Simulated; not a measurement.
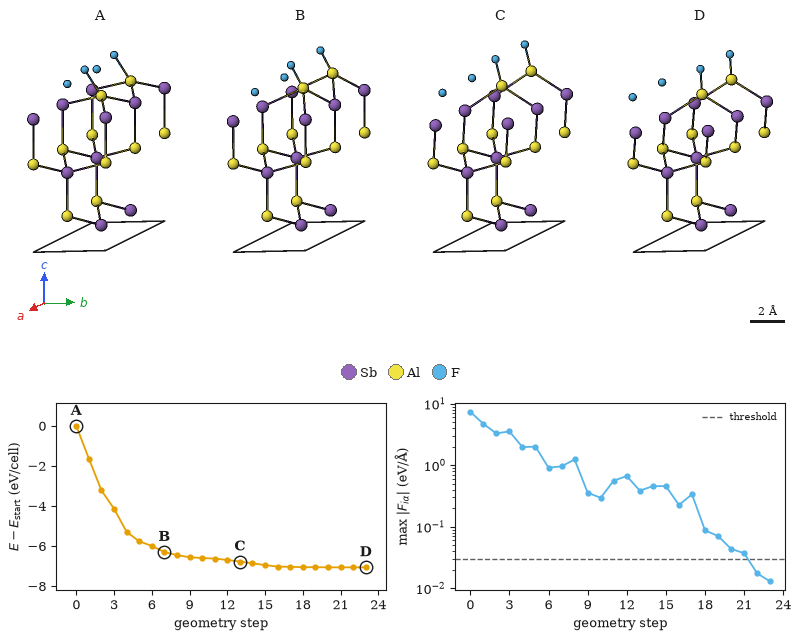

Frames of a constrained relaxation of a slab of composition Al₃Sb₃F₂ (cut from the F-43m phase), marked on the history of the run. A ball-and-stick model of the 2 × 1 repeat of the cell, outlined in the plane, without the vacuum, seen slightly off an axis.

Case: F2 put at a hollow Al-Sb site. The slab is the (1 1 1) face of AlSb with F2 on it. 3 atoms are held fixed.

All numbers below come from DFT PBE, scalar-relativistic, plane waves, PAW.

The input:
```yaml
crystal:
  lattice:
    - [4.4013772816, 0.0, 0.0]
    - [-2.2006886408, 3.8117045375, 0.0]
    - [0.0, 0.0, 27.8358463791]
  atoms:
    - { symbol: Sb, position: [0.3333333333, 0.6666666667, 0.3053616507] }
    - { symbol: Al, position: [0.6666666667, 0.3333333333, 0.3376375644] }
    - { symbol: Sb, position: [0.6666666667, 0.3333333333, 0.4344653055] }
    - { symbol: Al, position: [0.0, 0.0, 0.4649300406] }
    - { symbol: Sb, position: [0.0, 0.0, 0.5655985045] }
    - { symbol: Al, position: [0.3333333333, 0.6666666667, 0.5934616327] }
    - { symbol: F, position: [0.6666666667, 0.3333333333, 0.6322605248] }
    - { symbol: F, position: [0.5457834641, 0.5246337844, 0.6592041999] }
basis:
  ecutwfc: 420
kpoints:
  mp_grid: { grid: [6, 6, 1] }
hamiltonian:
  xc: pbe
scf:
  occupations: { method: gaussian, width: 0.05 }
output:
  forces: true
  eigenvalues: true
  write_density: true
  write_potential: true
  elf: true
  volumetric_format: npy
relax:
  adjacent_minimum: "off"
  f_tol: 0.03
  max_steps: 70
  constraints: [{ sites: [0, 1, 2] }]
efield:
  axis: 3
  dipole_correction: true
  ramp_width: 0.04
```

Run as
```bash
dft run input.yaml --threads 4 --pin off --max-ram 10240MiB --backend cpu --events-out ev --progress --plain --runs-dir out
```

Describe the path.

Answer. The atom that moves furthest is F7 (2.44 Å at 77° to the normal (−c side)). By element the largest moves are F 2.44 Å, Sb 1.41 Å, Al 0.52 Å. The cell doesn't change. Among the contacts that change: F7–F8 1.415 → 5.218 Å, Al6–F7 2.761 → 1.697 Å, Sb5–Al6 2.657 → 3.682 Å, Al6–F8 2.280 → 1.650 Å. New near contacts form: Al6–F7 (2.76 → 1.70 Å). Near contacts open: Sb5–Al6 (2.66 → 3.68 Å). Among the angles between lasting bonds that change: Sb3–Al4–Sb5 108.5° → 77.4°, Al4–Sb5–Al6 107.0° → 124.5°, Sb3–Al4–Sb5 108.5° → 121.5°. After 23 geometry steps the energy has fallen by 7.054 eV per cell of the calculation. The largest force component left free by the constraints goes from 7.4 to 0.013 eV/Å. The run may lie on a higher electronic state than the lowest, so the end point isn't shown to be the ground-state structure. From step 0 to 7: F7 moves most (0.91 Å), energy −6.289 eV per cell of the calculation. From step 7 to 13: F8 moves most (0.87 Å), energy −0.476 eV per cell of the calculation. From step 13 to 23: F7 moves most (0.90 Å), energy −0.288 eV per cell of the calculation.

```tsv
step	E − E(0), meV/atom	largest force component, eV/Å
0	0.00	7.3949
1	-203.57	4.7206
2	-402.27	3.2934
3	-516.38	3.5546
4	-660.25	1.9747
5	-719.30	2.0051
6	-748.19	0.9123
7	-786.18	0.9609
8	-805.54	1.2419
9	-818.48	0.3585
10	-823.55	0.2955
11	-827.26	0.5637
12	-835.34	0.6671
13	-845.70	0.3877
14	-856.37	0.4566
15	-867.68	0.4587
16	-877.02	0.2260
17	-878.43	0.3374
18	-880.70	0.0875
19	-880.83	0.0707
20	-881.55	0.0438
21	-881.67	0.0372
22	-881.70	0.0175
23	-881.71	0.0129
```

Limits of the set-up: the periodic images lie only 4.4 Å apart, so the values are limited by the cell's size.

Run time: the PBE relaxation behind this (8 atoms in its input) needed 5.4 min on 4 threads of Arm Neoverse V1, with a peak memory of 0.93 GiB. The host was shared, so the time is rough. The program was a development build.
